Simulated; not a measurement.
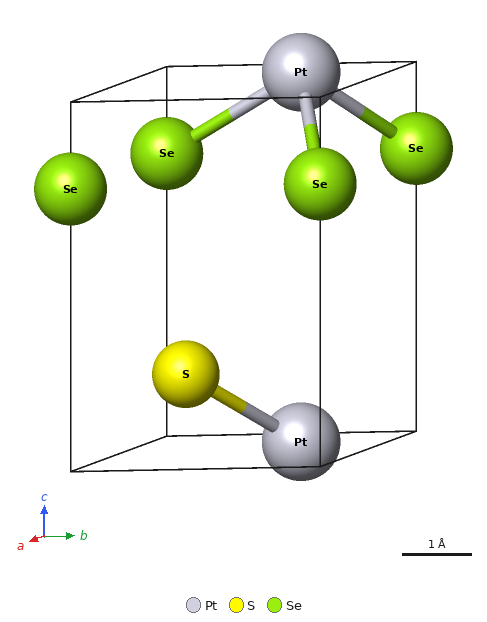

*The structure as given in the input (ball-and-stick view of the cell of the calculation, seen slightly off an axis).*

**PtSeS: single-point calculation**

- system: PtSeS (P3m1, 3 atoms in the cell)
- method: DFT PBE, spin-orbit coupling, plane waves, PAW

The structure derives from a Materials Project entry.

Input
```yaml
crystal:
  lattice:
    - [3.6729396947, 0.0, 0.0]
    - [-1.8364698473, 3.1808590822, 0.0]
    - [0.0, 0.0, 5.4546122552]
  atoms:
    - { symbol: Pt, position: [0.3333333333, 0.6666666667, 0.0078486145] }
    - { symbol: S, position: [0.6666666667, 0.3333333333, 0.2272262557] }
    - { symbol: Se, position: [0.0, 0.0, 0.7649251298] }
basis:
  ecutwfc: 420
  ecutrho_ratio: 4
kpoints:
  mp_grid: { grid: [8, 8, 6] }
hamiltonian:
  xc: pbe
scf:
  occupations: { method: gaussian, width: 0.05 }
output:
  forces: true
  stress: true
  eigenvalues: true
  populations: true
  eigenstates:
    kpoints:
      - [-0.000203184, 0.134378367, 0.083092915]
      - [0.006811614, 0.130870968, 0.083092915]
      - [-0.007217982, 0.137885766, 0.083092915]
      - [-0.000203184, 0.140453361, 0.083092915]
      - [-0.000203184, 0.128303374, 0.083092915]
      - [-0.000203184, 0.134378367, 0.093510458]
      - [-0.000203184, 0.134378367, 0.072675373]
      - [0.004757027, 0.136193931, 0.083092915]
      - [-0.005163396, 0.132562804, 0.083092915]
      - [0.004757027, 0.131898262, 0.09045923]
      - [-0.005163396, 0.136858473, 0.075726601]
      - [-0.000203184, 0.138674036, 0.09045923]
      - [-0.000203184, 0.130082698, 0.075726601]
      - [0.003846811, 0.135860769, 0.089107486]
      - [-0.00425318, 0.132895966, 0.077078345]
      - [4.1642e-05, 0.272785601, 0.31393459]
      - [0.00705644, 0.269278202, 0.31393459]
      - [-0.006973157, 0.276293, 0.31393459]
      - [4.1642e-05, 0.278860595, 0.31393459]
      - [4.1642e-05, 0.266710608, 0.31393459]
      - [4.1642e-05, 0.272785601, 0.324352132]
      - [4.1642e-05, 0.272785601, 0.303517048]
      - [0.005001853, 0.274601165, 0.31393459]
      - [-0.00491857, 0.270970038, 0.31393459]
      - [0.005001853, 0.270305496, 0.321300905]
      - [-0.00491857, 0.275265707, 0.306568275]
      - [4.1642e-05, 0.27708127, 0.321300905]
      - [4.1642e-05, 0.268489932, 0.306568275]
      - [0.004091637, 0.274268003, 0.319949161]
      - [-0.004008354, 0.2713032, 0.307920019]
    de_dk: true
    e_range: [-0.8354359476346, 0.8451837662242]
magnetization:
  noncollinear: true
  spin_orbit: true
```

Hardware: 4 threads of AMD EPYC (Zen 5), 32 GiB of memory available, shared host.

Launched with:
```bash
dft run input.yaml --threads 4 --pin off --max-ram 9216MiB --backend cpu --events-out ev --progress --plain --runs-dir out
```

Output
```
Engine: dft, x86_64-unknown-linux-gnu
Pseudopotentials: kind: paw_fr
Pseudopotential: Pt, paw_fr, valence charge 18, recommended cutoff 420 eV (normal), Pt.paw#standard-fr
Pseudopotential: S, paw_fr, valence charge 6, recommended cutoff 420 eV (normal), S.paw#standard-fr
Pseudopotential: Se, paw_fr, valence charge 16, recommended cutoff 420 eV (normal), Se.paw#standard-fr
Functional definition: PBE
  parameter kappa = 0.804
  parameter beta = 0.06672455060314922
  exchange = pbe_x(kappa = kappa, mu = beta*pi^2/3)
  correlation = pbe_c(beta = beta)
non-collinear run that drives no moment, with spin-orbit: no starting moment large enough to seed its density (crystal.atoms[].spin), no starting occupations that ask for one, no magnetisation constraint and no magnetic field, so the semilocal B_xc is pinned to zero
Crystal: 3 atoms, lattice volume = 63.727 Å³
Basis set: ecut = 420 eV, 1219 PW (Γ), exchange–correlation on 50×50×80 points (8 copies of the dense FFT grid, shifted against one another)
Bands: 48, of which v1, the nominal top of the filled ones, is band 40 counted from 1 (39 counted from 0)
Symmetry: 6 space group operations + 6 with time reversal
Magnetic group: BNS 156.50 (UNI 1280), of the structure as read, at distance tolerance 4.0e-5 Å
k-points: 50 of 384 (time reversal used)
Projection manifold: j_resolved (fully-relativistic pseudo-atomic orbitals)
Non-local potential: Pt, projectors of the file, l = 0: 3, l = 1: 4, l = 2: 4, l = 3: 2
Non-local potential: S, projectors of the file, l = 0: 2, l = 1: 4, l = 2: 4
Non-local potential: Se, projectors of the file, l = 0: 2, l = 1: 4, l = 2: 6, l = 3: 2
PAW form: soft (Blöchl's): semilocal exchange-correlation on the pseudo side does not see the compensation charge
PAW one-centre angular grid: Pt, 590 points (default); XC on 64 Gauss nodes
PAW one-centre angular grid: S, 110 points (default); XC on 64 Gauss nodes
PAW one-centre angular grid: Se, 590 points (default); XC on 96 Gauss nodes
Initial density: superposition of atomic densities (chi_scale 0.1, normalization cell, long waves kept (reshape's long-wave potential 0.02 eV rms))
Initial wavefunctions: pseudopotential atomic-orbital guess
Functional: x = pbe(κ = 0.804, μ = 0.2195149727645171), c = pbe(β = 0.06672455060314922)
SCF iter   1: F=—  HF=-18930.428712 eV  |F-HF|=—  |Δ(HF+E_count)|=         —  Δρ=6.36e-2  dr2=1.97e0  dr2_m=0.00e0 (ungated)  ethr=3.10e-3  |M|=0.00e0 ∫|m|=0.00e0 μB  |m|>n=0.0e0 m-floor=0.0e0 τ_xc=0.0e0  β_m=0.30  ⟨swp⟩=8.2  Hψ=11162  notcnv=0
preconditioner: auto → Resta (q_TF=auto, 2.525 Å⁻¹)  ε∞=6.6  [insulator: Δε(μ)=0.932 eV  Ē_g=9.202 eV  σ=0.050 eV  W_gap=1.00  n_scr=22 (ndim 8)  ℏωp=21.8 eV  f_vac=0.034  D(μ)=0.00/eV (n_scr^D=0)  ε∞_Penn≈6.6]
spin=Noncollinear: Resta preconditioning applied to the charge; magnetization (m_x, m_y, m_z) channels mix plain (no charge-response kernel on spin).
SCF iter   2: F=—  HF=-18930.139156 eV  |F-HF|=—  |Δ(HF+E_count)|=   2.90e-1  Δρ=3.83e-2  dr2=5.09e-1  dr2_m=0.00e0 (ungated)  ethr=3.10e-3  |M|=0.00e0 ∫|m|=0.00e0 μB  |m|>n=0.0e0 m-floor=0.0e0 τ_xc=0.0e0  β_m=0.44  ⟨swp⟩=2.0  Hψ=3000  notcnv=0  defer=198
SCF iter   3: F=—  HF=-18930.059637 eV  |F-HF|=—  |Δ(HF+E_count)|=   7.95e-2  Δρ=1.59e-2  dr2=7.95e-2  dr2_m=0.00e0 (ungated)  ethr=1.27e-3  |M|=0.00e0 ∫|m|=0.00e0 μB  |m|>n=0.0e0 m-floor=0.0e0 τ_xc=0.0e0  β_m=0.66  ⟨swp⟩=2.7  Hψ=3135  notcnv=0  defer=200
SCF iter   4: F=—  HF=-18930.050390 eV  |F-HF|=—  |Δ(HF+E_count)|=   9.25e-3  Δρ=2.33e-3  dr2=7.04e-3  dr2_m=0.00e0 (ungated)  ethr=1.99e-4  |M|=0.00e0 ∫|m|=0.00e0 μB  |m|>n=0.0e0 m-floor=0.0e0 τ_xc=0.0e0  β_m=0.64  ⟨swp⟩=2.8  Hψ=3813  notcnv=0  defer=200
SCF iter   5: F=—  HF=-18930.049964 eV  |F-HF|=—  |Δ(HF+E_count)|=   4.25e-4  Δρ=1.12e-3  dr2=9.51e-4  dr2_m=0.00e0 (ungated)  ethr=1.76e-5  |M|=0.00e0 ∫|m|=0.00e0 μB  |m|>n=0.0e0 m-floor=0.0e0 τ_xc=0.0e0  β_m=0.82  ⟨swp⟩=2.0  Hψ=3779  notcnv=0  defer=200
SCF iter   6: F=—  HF=-18930.050580 eV  |F-HF|=—  |Δ(HF+E_count)|=   6.16e-4  Δρ=3.97e-4  dr2=1.19e-4  dr2_m=0.00e0 (ungated)  ethr=2.38e-6  |M|=0.00e0 ∫|m|=0.00e0 μB  |m|>n=0.0e0 m-floor=0.0e0 τ_xc=0.0e0  β_m=0.83  ⟨swp⟩=2.0  Hψ=3300  notcnv=0  defer=200
SCF iter   7: F=—  HF=-18930.050665 eV  |F-HF|=—  |Δ(HF+E_count)|=   8.50e-5  Δρ=9.39e-5  dr2=4.72e-6  dr2_m=0.00e0 (ungated)  ethr=2.97e-7  |M|=0.00e0 ∫|m|=0.00e0 μB  |m|>n=0.0e0 m-floor=0.0e0 τ_xc=0.0e0  β_m=0.92  ⟨swp⟩=2.0  Hψ=3798  notcnv=0  defer=200
SCF iter   8: F=—  HF=-18930.050677 eV  |F-HF|=—  |Δ(HF+E_count)|=   1.19e-5  Δρ=1.95e-5  dr2=2.72e-7  dr2_m=0.00e0 (ungated)  ethr=1.18e-8  |M|=0.00e0 ∫|m|=0.00e0 μB  |m|>n=0.0e0 m-floor=0.0e0 τ_xc=0.0e0  β_m=0.96  ⟨swp⟩=2.0  Hψ=3300  notcnv=0  defer=200
SCF iter   9: F=—  HF=-18930.050679 eV  |F-HF|=—  |Δ(HF+E_count)|=   1.99e-6  Δρ=7.15e-6  dr2=5.20e-8  dr2_m=0.00e0 (ungated)  ethr=6.80e-10  |M|=0.00e0 ∫|m|=0.00e0 μB  |m|>n=0.0e0 m-floor=0.0e0 τ_xc=0.0e0  β_m=0.97  ⟨swp⟩=2.0  Hψ=3998  notcnv=0  defer=200
SCF iter  10: F=—  HF=-18930.050679 eV  |F-HF|=—  |Δ(HF+E_count)|=   8.14e-8  Δρ=2.30e-6  dr2=5.02e-9  dr2_m=0.00e0 (ungated)  ethr=1.30e-10  |M|=0.00e0 ∫|m|=0.00e0 μB  |m|>n=0.0e0 m-floor=0.0e0 τ_xc=0.0e0  β_m=0.99  ⟨swp⟩=2.0  Hψ=3800  notcnv=0  defer=200
SCF iter  11: F=—  HF=-18930.050679 eV  |F-HF|=—  |Δ(HF+E_count)|=   6.37e-9  Δρ=7.30e-7  dr2=3.97e-10  dr2_m=0.00e0 (ungated)  ethr=1.26e-11  |M|=0.00e0 ∫|m|=0.00e0 μB  |m|>n=0.0e0 m-floor=0.0e0 τ_xc=0.0e0  β_m=0.99  ⟨swp⟩=2.0  Hψ=3800  notcnv=0  defer=200
SCF iter  12: F=—  HF=-18930.050679 eV  |F-HF|=—  |Δ(HF+E_count)|=  7.39e-10  Δρ=2.23e-7  dr2=4.77e-11  dr2_m=0.00e0 (ungated)  ethr=1.00e-12  |M|=0.00e0 ∫|m|=0.00e0 μB  |m|>n=0.0e0 m-floor=0.0e0 τ_xc=0.0e0  β_m=1.00  ⟨swp⟩=2.0  Hψ=3300  notcnv=0  defer=200
SCF iter  13: F=—  HF=-18930.050679 eV  |F-HF|=—  |Δ(HF+E_count)|=  2.18e-11  Δρ=1.30e-7  dr2=1.81e-11  dr2_m=0.00e0 (ungated)  ethr=1.00e-12  |M|=0.00e0 ∫|m|=0.00e0 μB  |m|>n=0.0e0 m-floor=0.0e0 τ_xc=0.0e0  β_m=0.89  ⟨swp⟩=11.0  Hψ=11619  notcnv=0
SCF iter  14: F=-18930.050679 eV  HF=-18930.050679 eV  |F-HF|=0.00e0  |Δ(HF+E_count)|=    0.00e0  Δρ=3.08e-8  dr2=7.96e-13  dr2_m=0.00e0 (ungated)  ethr=1.00e-12  |M|=0.00e0 ∫|m|=0.00e0 μB  |m|>n=0.0e0 m-floor=0.0e0 τ_xc=0.0e0  ⟨swp⟩=5.0  Hψ=9145  notcnv=0
SCF 1 converged in 14 iterations: F = -18930.050679 eV  dr2 = 7.96e-13
  greatest PAW one-centre occupation: 1.000 electrons in one spin orbital (limit 2), on the Pt atom at site 0 (counted from 0), in its partial waves of l = 0
```

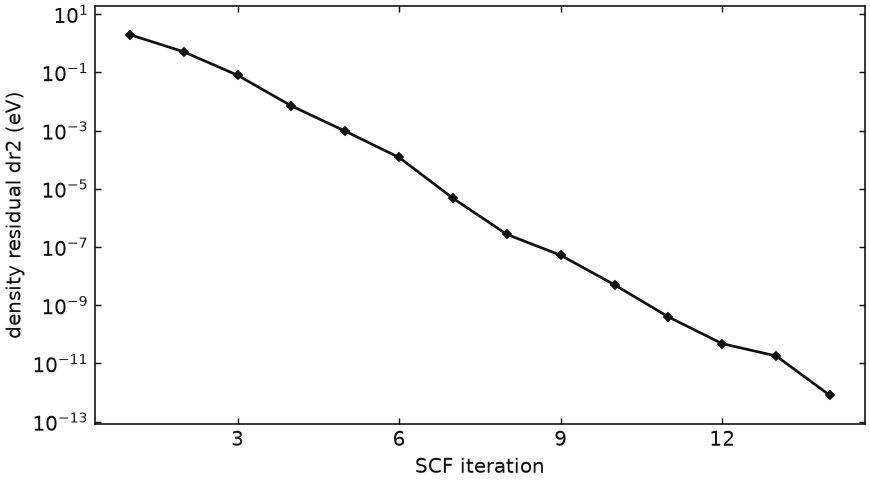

*Convergence of the self-consistent field: density residual dr2 against the SCF iteration.*

The residual falls at every step.

```
NSCF: frozen V_eff on 30 k-points
SCF converged after 14 iterations
Magnetization: |M| = 0.0000 μB,  M = (+0.0000, +0.0000, +0.0000) μB
Absolute magnetization: 0.0000 μB (∫|m|)
  site 0: m = (+0.0000, +0.0000, +0.0000) μB, |m| = 0.0000 μB  (R = 1.00 Å)
  site 1: m = (+0.0000, +0.0000, +0.0000) μB, |m| = 0.0000 μB  (R = 1.00 Å)
  site 2: m = (+0.0000, +0.0000, +0.0000) μB, |m| = 0.0000 μB  (R = 1.03 Å)
Free energy (F): -18930.050679 eV
Harris-Foulkes:  -18930.050679 eV  (|F-HF|=0.00e0)
Internal energy: -18930.050679 eV  (E = F + TS)
E sigma→0 (E₀):  -18930.050679 eV
Fermi energy:    10.629365 eV
--- Per-component energies (eV) ---
  E_band       = -711.416110
  E_kinetic    = 860.494822
  E_local      = -5654.538646  (includes V_loc(G=0)·N_el)
  E_nonlocal   = -379.326596
  E_hartree    = 2510.199535
  E_xc         = -462.716309
  E_vxc        = -488.019841  (∫ρ·V_xc dr)
  E_paw        = -11992.455888  (= ΣΔE_a)
  E_vpaw       = -70.424471  (= ΣTr[D̂ρ^β])
  E_aug_tail   = -0.000417  (compensation charges beyond the density's cutoff)
  E_ewald      = -3811.707181
  E_smearing   = -0.000000  (= −TS)
  E_closure    = 0.000000  (closes the sum)
  Σ components = -18930.050679   (vs F -18930.050679, Δ=0.00e0)
--- Forces (eV/Å), atoms counted from 1 ---
  atom   1  Pt     0.00000000    -0.00000000     0.03109362
  atom   2  S     -0.00000000    -0.00000000     0.00595772
  atom   3  Se    -0.00000000     0.00000000    -0.03705146
  max |Σ_I F_I| component: 1.34e-7 eV/Å
--- Stress (GPa, compression-positive) ---
        0.659278       0.000000       0.000000
        0.000000       0.659278      -0.000000
        0.000000      -0.000000       0.925684
  P = ⅓ Tr σ = 0.7481 GPa (7.481 kbar)
--- Band table (eV; the first three rows and the last of 50) ---
  k-point 0: bands = ["-88.6964", "-88.6964", "-54.0303", "-54.0303", "-39.0862", "-39.0862", "-39.0226", "-39.0226", "-38.2681", "-38.2681", "-38.2372", "-38.2372", "-37.3858", "-37.3858", "-37.3559", "-37.3559", "-37.3432", "-37.3432", "-4.5058", "-4.5058", "-2.1094", "-2.1094", "3.9486", "3.9486", "4.0361", "4.0361", "4.4226", "4.4226", "6.6154", "6.6154", "6.8739", "6.8739", "8.4194", "8.4194", "9.2809", "9.2809", "9.6557", "9.6557", "10.3371", "10.3371", "12.3928", "12.3928", "12.5537", "12.5537", "14.7918", "14.7918", "15.0942", "15.0942"]
  k-point 1: bands = ["-88.6964", "-88.6964", "-54.0303", "-54.0303", "-39.0862", "-39.0862", "-39.0226", "-39.0226", "-38.2681", "-38.2681", "-38.2372", "-38.2372", "-37.3858", "-37.3858", "-37.3559", "-37.3559", "-37.3432", "-37.3432", "-4.4540", "-4.4540", "-2.2301", "-2.2301", "4.0398", "4.0399", "4.1369", "4.1369", "4.4587", "4.4587", "6.6262", "6.6262", "6.8702", "6.8704", "8.3797", "8.3797", "9.2386", "9.2386", "9.6089", "9.6102", "9.9667", "9.9667", "12.4822", "12.4844", "12.6383", "12.6383", "14.9606", "14.9606", "15.4704", "15.4704"]
  k-point 2: bands = ["-88.6964", "-88.6964", "-54.0303", "-54.0303", "-39.0862", "-39.0862", "-39.0226", "-39.0226", "-38.2681", "-38.2681", "-38.2372", "-38.2372", "-37.3858", "-37.3858", "-37.3559", "-37.3559", "-37.3432", "-37.3432", "-4.3355", "-4.3355", "-2.4774", "-2.4774", "4.0474", "4.0476", "4.3389", "4.3389", "4.7525", "4.7525", "6.6678", "6.6678", "6.8632", "6.8634", "8.2029", "8.2029", "9.1455", "9.1455", "9.3570", "9.3570", "9.5222", "9.5234", "12.6633", "12.6654", "12.8135", "12.8135", "15.2629", "15.2629", "16.2591", "16.2591"]
  k-point 49: bands = ["-88.6961", "-88.6961", "-54.0323", "-54.0323", "-39.0999", "-39.0936", "-39.0284", "-39.0250", "-38.2728", "-38.2677", "-38.2382", "-38.2349", "-37.3855", "-37.3846", "-37.3583", "-37.3568", "-37.3425", "-37.3414", "-2.8332", "-2.7798", "-2.5057", "-2.4477", "3.9745", "4.0030", "4.4684", "4.5159", "5.0077", "5.0558", "5.7946", "6.0272", "6.0931", "6.2989", "6.9229", "7.1480", "7.2682", "7.3902", "8.4114", "8.5044", "8.6342", "8.7960", "11.8635", "11.9659", "12.4293", "12.5099", "16.3238", "16.3759", "17.2814", "17.3737"]
--- Löwdin populations: 3 sites ---
  site symbol       q [e]
     0     Pt     17.3644
     1      S      6.2975
     2     Se     16.1161
  spilling = 0.005549 (of n_electrons = 40.000000)
```

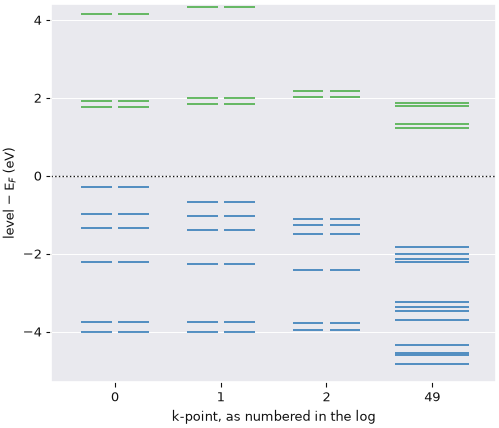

*Kohn–Sham levels near the Fermi level (dotted) at the few k-points that the log prints; levels within 0.02 eV of each other stand side by side.*

Among these points the highest filled and lowest empty levels are 1.53 eV apart; the gap on the full mesh, 0.52 eV, has an edge at a point that isn't printed.

Summary

```csv
quantity,value
outcome,converged
space group (tolerance 0.01 Å),P3m1 (156)
electrons treated,40
free energy,−18930.0507 eV
Fermi energy,10.629 eV
gap on the k-point mesh,0.52 eV
net moment of the cell,0.00 μB
integrated absolute moment,0.00 μB
pressure,0.75 GPa
largest force (length of the vector),0.037 eV/Å
wall time,6.5 s (CPU time 25 s)
peak memory,0.84 GiB
```
